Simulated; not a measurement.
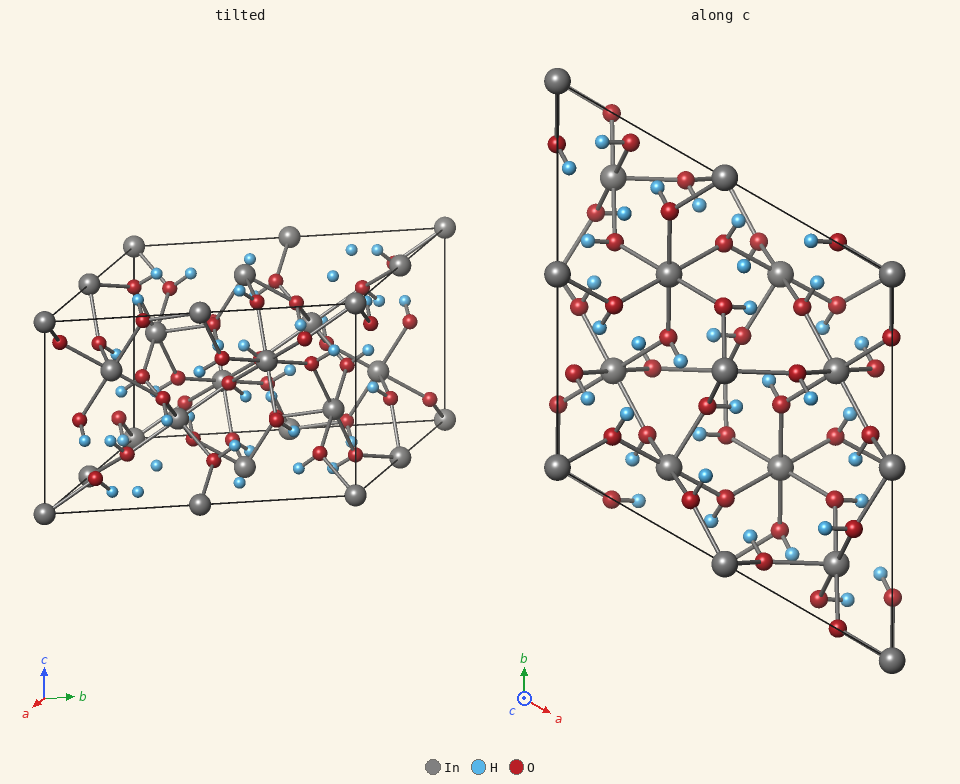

This ball-and-stick model is shown slightly off an axis and along the c axis. One conventional unit cell is framed, with atoms on its boundary repeated.

The composition is InH$_{3}$O$_{3}$.

**What is In bonded to?**

Each In has six O in an octahedral arrangement.

**Which atoms are bonded to O?**

Two In and one H.

**Describe the bonded network.**

The bonds build a three-dimensional framework.

The cell started as a structure listed in the Materials Project. Earlier steps of the study may have refined or changed the cell and positions. It was run through an electronic-structure code as a DFT input.

Timing: the run behind this (28 atoms in its input) took 50 s on one thread of Intel Xeon Platinum 8375C (Ice Lake). The host was shared with other jobs. The program was a development build.
